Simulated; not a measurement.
Input file:

```
crystal:
  lattice:
    - [4.7201335122, 0.0, 0.0]
    - [0.0, 4.7206343096, 0.0]
    - [0.0, 0.0, 3.4120402756]
  atoms:
    - { symbol: Sn, position: [0.5, 0.5, 0.5036858593] }
    - { symbol: Sn, position: [0.0, 0.0, -0.0036858593] }
    - { symbol: O, position: [0.305992035, 0.3061675039, -0.023519652] }
    - { symbol: O, position: [0.805992035, 0.1938324961, 0.523519652] }
    - { symbol: O, position: [0.194007965, 0.8061675039, 0.523519652] }
    - { symbol: O, position: [0.694007965, 0.6938324961, -0.023519652] }
basis:
  ecutwfc: 520.0
kpoints:
  mp_grid: { grid: [6, 6, 8] }
hamiltonian:
  xc: lda
  pseudopotentials: { kind: paw, paw: { folder: soft_1 } }
scf:
  occupations: { method: gaussian, width: 0.05 }
output:
  forces: true
  stress: true
  eigenvalues: true
  write_density: true
  write_potential: true
  elf: true
  volumetric_format: npy
```

Launched as:

```sh
dft run input.yaml --threads 2 --pin off --max-ram 4096MiB --backend cpu --events-out ev --progress --plain --runs-dir out
```

Below, planes, directions and counts refer to the conventional cell (a = 4.72 Å, b = 4.72 Å, c = 3.41 Å, α = 90.00°, β = 90.00°, γ = 90.00°).

Space group P-42₁m (the run itself found P21212); a point of a scan over the structure, not its minimum; a structure from a database of computed crystals, not necessarily the ambient phase; changed on purpose from its base cell (mode 14 frozen in at -0.075 Å, normal strain along z +0.0700); not relaxed (largest force 1.1 eV/Å); computed pressure about −13 GPa in this cell; PAW files of the earlier set (soft_1).

Method: DFT LDA, scalar-relativistic, plane waves, PAW.

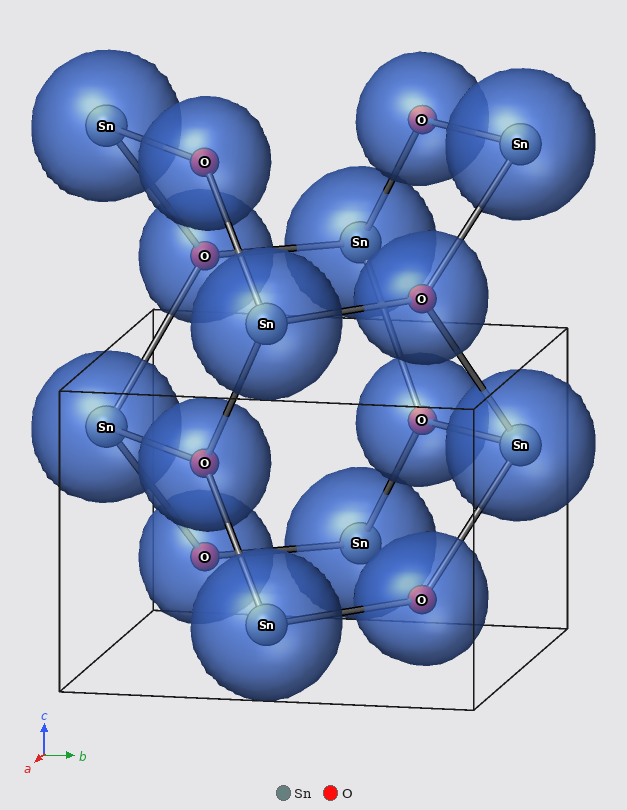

SnO2. Isosurface of the valence electron density at 1 e/Å³ (blue), seen slightly off an axis. Sticks mark near contacts.

In a PAW calculation such maps are meaningful between the atoms, not at the nuclei.

How is the density connected at this value?

Answer. At this value the density breaks into separate islands; it holds about 70 % of the electrons treated as valence (semicore included). It bridges none of the near contacts. It is pinched off along the sampled Sn–O (2.04 Å) and Sn–O (2.22 Å) contacts. On the grid the lowest density along these lines, outside the cores, is 0.67 e/Å³ (Sn–O, 2.04 Å) and 0.48 e/Å³ (Sn–O, 2.22 Å).

Time and hardware: the LDA single point behind this (6 atoms in its input) took 17 s of wall time on 2 threads of Intel Xeon Platinum 8375C (Ice Lake), with a peak memory of 0.51 GiB. The host was shared, and the program was a development build.
